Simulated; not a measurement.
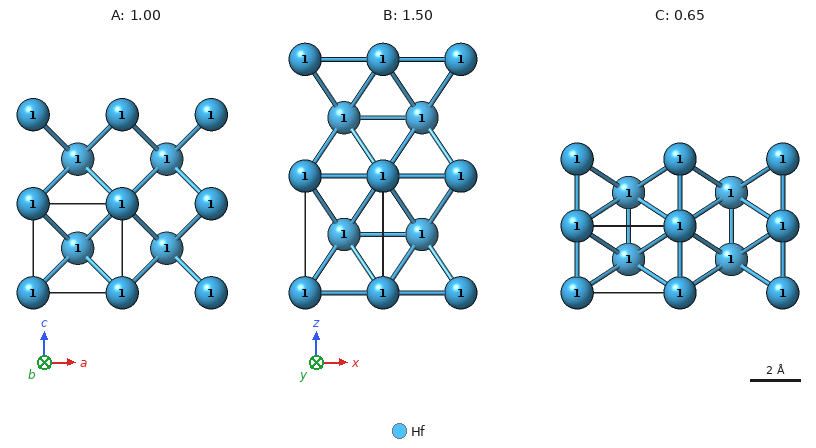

Energy scan for a crystal of Hf (Im-3m), in which the ratio of the cell's length along z to its lengths across, counted as 1 for the reference, is changed at fixed volume (a tetragonal or Bain path), with the atoms kept at their fractional coordinates. x, y and z are the Cartesian axes of the input. A ball-and-stick model of the conventional cell (2 times the calculation's cell), repeated 2 × 1 × 2 with one cell outlined, seen along the b axis. Lengths and directions refer to the drawn axes.

Computed with DFT r2SCAN, scalar-relativistic, plane waves, PAW. Set-up: plane-wave cutoff 500 eV; k-point mesh 20 × 20 × 20; occupations gaussian; smearing width 0.15 eV; no spin polarisation. Energies (free energies at the smearing named) are counted from the cell as listed in its source, which wasn't relaxed.

> Rank the frames from lowest to highest energy.

Lowest first: B (the relative ratio 1.50, −120 meV/atom), A (the relative ratio 1.00, 0 meV/atom), C (the relative ratio 0.65, 317 meV/atom). Over the whole scan: the lowest computed point lies at the relative ratio 1.414 (−129 meV/atom). Further local minima among the points: 0.85 (−30 meV/atom). A local maximum lies at 1.00 (0 meV/atom). At the ends of the scan the energy is 317 meV/atom (0.65) and −120 meV/atom (1.50). The unrelaxed reference is under a pressure of −5.4 GPa. The distortion takes the space group from Im-3m to I4/mmm, except for Fm-3m at 1.414. At the relative ratio 1.50 the cell of the drawing goes a 3.610 → 3.154 Å, b 3.610 → 3.154 Å, c 3.610 → 4.730 Å.

Time and hardware: 13 of the runs behind this (r2SCAN single point) took 18 to 40 s of wall time each (median 35 s), on one thread of Arm Neoverse V1. Launch command: `dft run input.yaml --threads 1 --pin off --max-ram 2560MiB --backend cpu --events-out ev --progress --plain --runs-dir out`. The hosts were shared with other jobs. The program was a development build.
